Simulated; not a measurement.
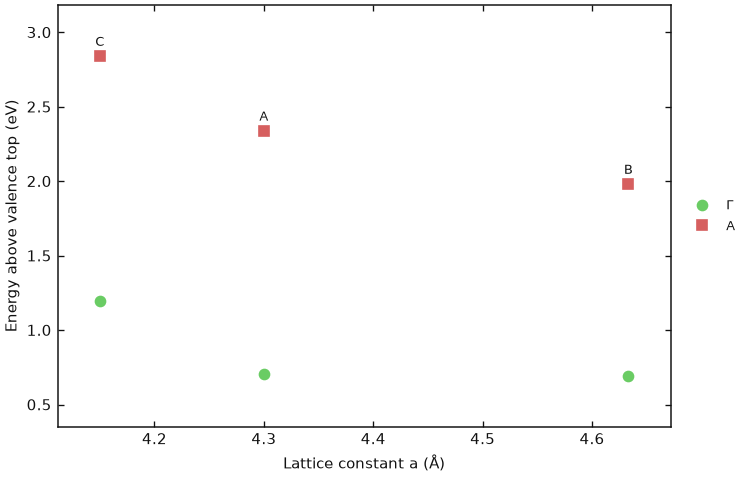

Lowest conduction level at each named k point, counted from the valence-band top at Γ, for three wurtzite crystals against the lattice constant, each in its database cell. All by the program with PBE, without spin-orbit coupling, no moments; potentials: built-in PAW.

Q: Which letter is which compound? They are CdSe, CdS and CdTe.

A: A is CdSe; B is CdTe; C is CdS.

Q: How does the value at Γ change from S to Te?

A: CdS 1.20, CdSe 0.70 and CdTe 0.69 eV: it falls by 0.50 eV overall, and CdSe and CdTe lie too close to rank.

Q: With the valence top at Γ, which of these have their lowest conduction level there too?

A: CdS, CdSe and CdTe (direct among these points).

```csv
compound,a (Å),k mesh,Γ (eV),A (eV)
CdS,4.150,7×7×4,1.20,2.84
CdSe,4.300,7×7×4,0.70,2.34
CdTe,4.633,7×7×4,0.69,1.98
```

LDA, GGA and most meta-GGA functionals understate gaps. Spin-orbit coupling is left out, which matters for Te and Se. The usual form of CdTe is zincblende. The cells aren't all at rest for this functional, so they lie at different pressures.

Run times: 3 timed runs behind this (PBE single point; inputs of 4 atoms) took 3.5 to 8.9 s of wall time each, on 1 to 2 threads of Arm Neoverse V1 or Intel Xeon at 2.3 GHz. The hosts were shared with other jobs. The program was a development build.
